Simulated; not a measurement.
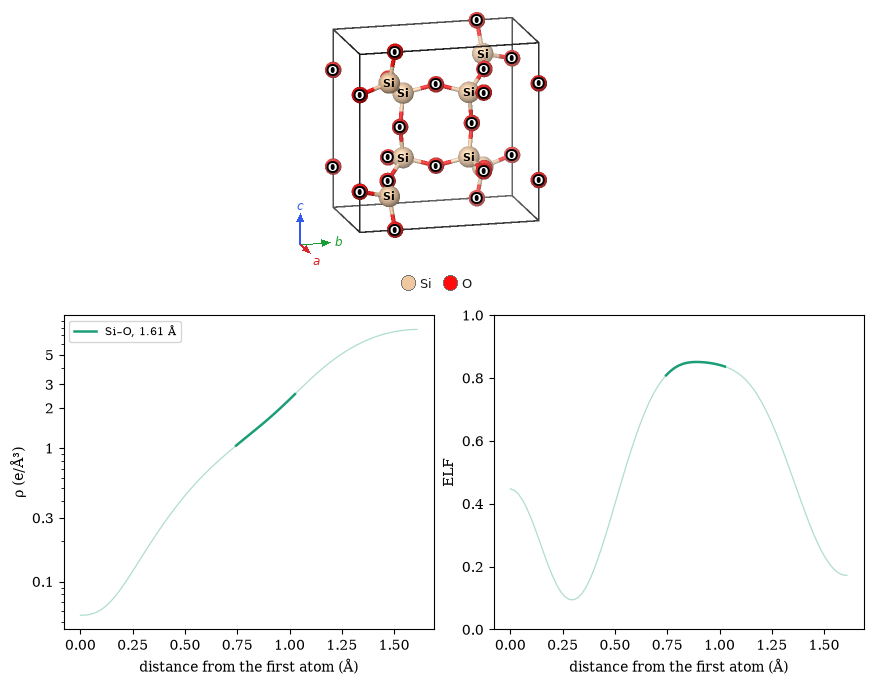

SiO₂. Valence pseudo-density and ELF along straight lines between neighbouring atoms. Thin, pale parts lie inside the atomic spheres. The structure is drawn too.

Space group Pnnm; a cell that goes back to a database of computed crystals (as listed there, or changed since), not necessarily the ambient phase; computed pressure about 4 GPa in this cell.

The calculation used DFT, PBE, plane-wave PAW, default files, scalar-relativistic.

In a PAW calculation such maps are meaningful between the atoms, not at the nuclei.

**What can be read from the curves?**

Si–O (1.61 Å): the density is about 1.2 e/Å³ at the midpoint; the ELF peaks at about 0.85 between the atoms, as expected for a shared but strongly polarised pair.

Run time: the run behind this (24 atoms in its input) needed 45 s of wall time on one thread of Intel Xeon Platinum 8175M (Skylake/Cascade Lake). The host was shared, so the time is rough. The program was a development build.
